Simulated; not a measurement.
# Two runs on AlRu

System: AlRu (2 atoms in the cell).
Method of run A: DFT PBE, scalar-relativistic, plane waves, PAW, no spin polarisation.

The structure derives from an entry of the Crystallography Open Database. Text and figures count atoms from 1; the logs count them from 0 in places.

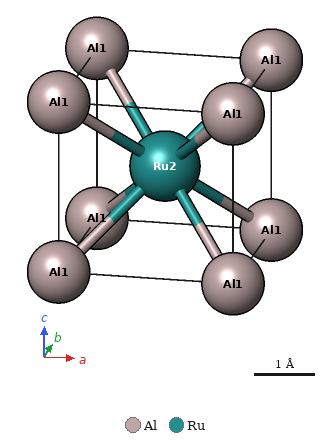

Figure 1. The input geometry (ball-and-stick view of the cell of the calculation, seen slightly off an axis; atoms are numbered from 1 in the order of the input).

### Input file, run A
```yaml
crystal:
  lattice:
    - [2.9916, 0.0, 0.0]
    - [0.0, 2.9916, 0.0]
    - [0.0, 0.0, 2.9916]
  atoms:
    - { symbol: Al, position: [0.0, 0.0, 0.0] }
    - { symbol: Ru, position: [0.5, 0.5, 0.5] }
basis:
  ecutwfc: 420
kpoints:
  mp_grid: { grid: [18, 18, 18] }
hamiltonian:
  xc: pbe
scf:
  occupations: { method: gaussian, width: 0.15 }
output:
  forces: true
  stress: true
  eigenvalues: true
```

Command:
```bash
dft run input.yaml --threads 1 --pin off --max-ram 2560MiB --backend cpu --events-out ev --progress --plain --runs-dir out
```

Hardware: 1 thread of Intel Xeon @ 2.70GHz, 189 GiB of memory available, shared host.

### Output, shortened to warnings, some set-up lines, iterations and results (run A)
```
Basis set: ecut = 420 eV, 485 PW (Γ), exchange–correlation on 40×40×40 points (8 copies of the dense FFT grid, shifted against one another)
Symmetry: 48 space group operations
k-points: 220 of 5832
Initial density: superposition of atomic densities (neutral atoms: chi_scale 0, normalization atom), corrected by the library's trained network
[...]
SCF iter   1: F=—  HF=-6417.476204 eV  |F-HF|=—  |Δ(HF+E_count)|=         —  Δρ=3.69e-3  dr2=3.83e-3  ethr=1.77e-3  ⟨swp⟩=5.0  Hψ=15029  notcnv=0
SCF iter   2: F=—  HF=-6417.475788 eV  |F-HF|=—  |Δ(HF+E_count)|=   4.16e-4  Δρ=2.25e-3  dr2=1.64e-3  ethr=2.02e-5  ⟨swp⟩=2.1  Hψ=5201  notcnv=0
SCF iter   3: F=—  HF=-6417.475476 eV  |F-HF|=—  |Δ(HF+E_count)|=   3.13e-4  Δρ=2.85e-4  dr2=1.53e-5  ethr=8.65e-6  ⟨swp⟩=2.0  Hψ=3879  notcnv=0
SCF iter   4: F=—  HF=-6417.475369 eV  |F-HF|=—  |Δ(HF+E_count)|=   1.06e-4  Δρ=8.96e-5  dr2=1.24e-6  ethr=8.07e-8  ⟨swp⟩=2.1  Hψ=4086  notcnv=0
SCF iter   5: F=-6417.475369 eV  HF=-6417.475369 eV  |F-HF|=6.18e-9  |Δ(HF+E_count)|=   7.02e-8  Δρ=1.31e-5  dr2=1.31e-8  ethr=6.50e-9  ⟨swp⟩=2.2  Hψ=4894  notcnv=0
SCF iter   6: F=-6417.475369 eV  HF=-6417.475369 eV  |F-HF|=7.55e-11  |Δ(HF+E_count)|=   2.69e-9  Δρ=2.39e-6  dr2=3.36e-10  ethr=6.91e-11  ⟨swp⟩=2.9  Hψ=9868  notcnv=0
SCF 1 converged in 6 iterations: F = -6417.475369 eV  dr2 = 3.36e-10
SCF converged after 6 iterations
Free energy (F): -6417.475369 eV
Harris-Foulkes:  -6417.475369 eV  (|F-HF|=7.55e-11)
Internal energy: -6417.458091 eV  (E = F + TS)
E sigma→0 (E₀):  -6417.466730 eV
Entropy (-TS):   -0.017278 eV (-8.639 meV/atom)
Fermi energy:    16.113528 eV
--- Per-component energies (eV) ---
  E_band       = -119.839344
  E_kinetic    = 543.288766
  E_local      = -1798.027025  (includes V_loc(G=0)·N_el)
  E_nonlocal   = 354.628737
  E_hartree    = 638.957228
  E_xc         = -232.255426
  E_vxc        = -270.765528  (∫ρ·V_xc dr)
  E_paw        = -3929.226422  (= ΣΔE_a)
  E_vpaw       = -226.878547  (= ΣTr[D̂ρ^β])
  E_aug_tail   = -0.000174  (compensation charges beyond the density's cutoff)
  E_ewald      = -1994.823776
  E_smearing   = -0.017278  (= −TS)
  E_closure    = -0.000000  (closes the sum)
  Σ components = -6417.475369   (vs F -6417.475369, Δ=0.00e0)
--- Forces (eV/Å), atoms counted from 1 ---
  atom   1  Al    -0.00000000     0.00000000    -0.00000000
  atom   2  Ru     0.00000000    -0.00000000     0.00000000
  max |Σ_I F_I| component: 7.16e-29 eV/Å
--- Stress (GPa, compression-positive) ---
        2.576122       0.000000       0.000000
       -0.000000       2.576122       0.000000
        0.000000       0.000000       2.576122
  P = ⅓ Tr σ = 2.5761 GPa (25.761 kbar)
```

The input of run B differs as follows (lines with − go, lines with + come):
```diff
-  mp_grid: { grid: [18, 18, 18] }
+  mp_grid: { grid: [16, 16, 16] }
```

What does this change do to the results?

The free energy of run B is 1.1 meV per atom higher, which measures how much it depends on this numerical setting. The number of SCF iterations is the same. The irreducible k-points go from 220 to 165. On the same kind of shared host run B took about 0.64 times as long.

### Output, shortened to warnings, some set-up lines, iterations and results (run B)
```
Basis set: ecut = 420 eV, 485 PW (Γ), exchange–correlation on 40×40×40 points (8 copies of the dense FFT grid, shifted against one another)
Symmetry: 48 space group operations
k-points: 165 of 4096
Initial density: superposition of atomic densities (neutral atoms: chi_scale 0, normalization atom), corrected by the library's trained network
[...]
SCF iter   1: F=—  HF=-6417.473851 eV  |F-HF|=—  |Δ(HF+E_count)|=         —  Δρ=3.19e-3  dr2=3.22e-3  ethr=1.77e-3  ⟨swp⟩=5.0  Hψ=11256  notcnv=0
SCF iter   2: F=—  HF=-6417.473542 eV  |F-HF|=—  |Δ(HF+E_count)|=   3.08e-4  Δρ=2.01e-3  dr2=1.44e-3  ethr=1.70e-5  ⟨swp⟩=2.4  Hψ=4150  notcnv=0
SCF iter   3: F=—  HF=-6417.473266 eV  |F-HF|=—  |Δ(HF+E_count)|=   2.76e-4  Δρ=2.93e-4  dr2=1.53e-5  ethr=7.55e-6  ⟨swp⟩=2.1  Hψ=2924  notcnv=0
SCF iter   4: F=—  HF=-6417.473157 eV  |F-HF|=—  |Δ(HF+E_count)|=   1.09e-4  Δρ=9.32e-5  dr2=9.35e-7  ethr=8.05e-8  ⟨swp⟩=2.1  Hψ=3054  notcnv=0
SCF iter   5: F=-6417.473157 eV  HF=-6417.473157 eV  |F-HF|=6.74e-9  |Δ(HF+E_count)|=   3.61e-9  Δρ=1.13e-5  dr2=1.00e-8  ethr=4.92e-9  ⟨swp⟩=2.1  Hψ=3697  notcnv=0
SCF iter   6: F=-6417.473157 eV  HF=-6417.473157 eV  |F-HF|=6.91e-11  |Δ(HF+E_count)|=   4.78e-9  Δρ=3.05e-6  dr2=5.33e-10  ethr=5.29e-11  ⟨swp⟩=2.4  Hψ=7349  notcnv=0
SCF 1 converged in 6 iterations: F = -6417.473157 eV  dr2 = 5.33e-10
SCF converged after 6 iterations
Free energy (F): -6417.473157 eV
Harris-Foulkes:  -6417.473157 eV  (|F-HF|=6.91e-11)
Internal energy: -6417.454133 eV  (E = F + TS)
E sigma→0 (E₀):  -6417.463645 eV
Entropy (-TS):   -0.019024 eV (-9.512 meV/atom)
Fermi energy:    16.132114 eV
--- Per-component energies (eV) ---
  E_band       = -119.775542
  E_kinetic    = 543.328564
  E_local      = -1798.133535  (includes V_loc(G=0)·N_el)
  E_nonlocal   = 354.650320
  E_hartree    = 639.022207
  E_xc         = -232.259900
  E_vxc        = -270.771048  (∫ρ·V_xc dr)
  E_paw        = -3929.237841  (= ΣΔE_a)
  E_vpaw       = -226.894240  (= ΣTr[D̂ρ^β])
  E_aug_tail   = -0.000174  (compensation charges beyond the density's cutoff)
  E_ewald      = -1994.823776
  E_smearing   = -0.019024  (= −TS)
  E_closure    = -0.000000  (closes the sum)
  Σ components = -6417.473157   (vs F -6417.473157, Δ=0.00e0)
--- Forces (eV/Å), atoms counted from 1 ---
  atom   1  Al    -0.00000000     0.00000000    -0.00000000
  atom   2  Ru     0.00000000    -0.00000000    -0.00000000
  max |Σ_I F_I| component: 5.84e-29 eV/Å
--- Stress (GPa, compression-positive) ---
        2.628846       0.000000      -0.000000
        0.000000       2.628846       0.000000
        0.000000       0.000000       2.628846
  P = ⅓ Tr σ = 2.6288 GPa (26.288 kbar)
```

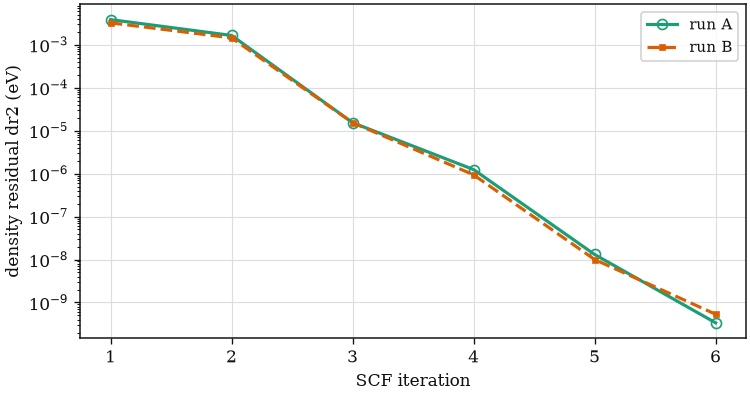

Figure 2. Convergence of the two runs: density residual dr2 against the SCF iteration. Run A takes 6 iterations in all, and run B takes 6.

### The two runs side by side

```tsv
quantity	run A	run B
outcome	converged	converged
free energy per atom (eV)	−3208.7377	−3208.7366
energy per atom, smearing taken to zero (eV)	−3208.7334	−3208.7318
gap on the mesh (eV)	0.00	0.00
pressure (GPa)	2.58	2.63
largest force (eV/Å)	0.000	0.000
SCF iterations	6	6
irreducible k-points	220	165
plane waves at Γ	485	485
wall time (shared host)	4.8 s	3.1 s
```
